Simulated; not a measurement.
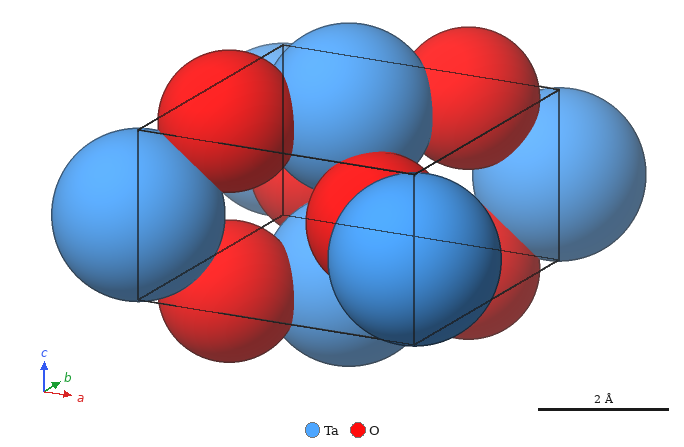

Drawn in the space-filling manner and seen from a general direction. The box is the simulation cell; atoms on or close to its faces, edges and corners are drawn wherever they repeat.

The run was set up as follows:
```yaml
crystal:
  lattice:
    - [4.8193973421, 0.0, 0.0]
    - [0.0, 4.8193973421, 0.0]
    - [0.0, 0.0, 2.760346329]
  atoms:
    - { symbol: Ta, position: [0.0, 0.0, 0.5] }
    - { symbol: Ta, position: [0.5, 0.5, 0.0] }
    - { symbol: O, position: [0.7155708198, 0.2844291802, 0.5] }
    - { symbol: O, position: [0.2844291802, 0.7155708198, 0.5] }
    - { symbol: O, position: [0.2155708198, 0.2155708198, 0.0] }
    - { symbol: O, position: [0.7844291802, 0.7844291802, 0.0] }
basis:
  ecutwfc: 500
kpoints:
  mp_grid: { grid: [10, 10, 16] }
hamiltonian:
  xc: r2scan
scf:
  occupations: { method: gaussian, width: 0.15 }
output:
  forces: true
  stress: true
  eigenvalues: true
```
Run as:
```sh
dft run input.yaml --threads 2 --pin off --max-ram 5120MiB --backend cpu --events-out ev --progress --plain --runs-dir out
```

Results below were computed with an electronic-structure code, DFT r2SCAN, scalar-relativistic, plane waves, PAW; the settings were 500 eV cutoff, 10×10×16 k-mesh, Gaussian smearing of 0.15 eV, no spin polarisation.

Question: What is the band gap, if any?

Answer: No gap: in this calculation bands cross the Fermi level.

Question: Which way would the volume go on relaxing?

Answer: The computed pressure is 31.3 GPa (compressed: it would expand).

Starting structure: a structure listed in the Materials Project. The cell was then strained or its atoms displaced on purpose. A calculation with the program used it as input.

At this level of theory the cell isn't at rest (compressed, at 31 GPa), so its distances can differ from those at equilibrium, the more so the softer the solid.

Run time: the r2SCAN single point behind this (6 atoms in its input) took 47 s of wall time on 2 threads of Intel Xeon at 2.5 GHz (Skylake/Cascade Lake), with a peak memory of 0.75 GiB. The host was shared with other jobs. The program was a development build.
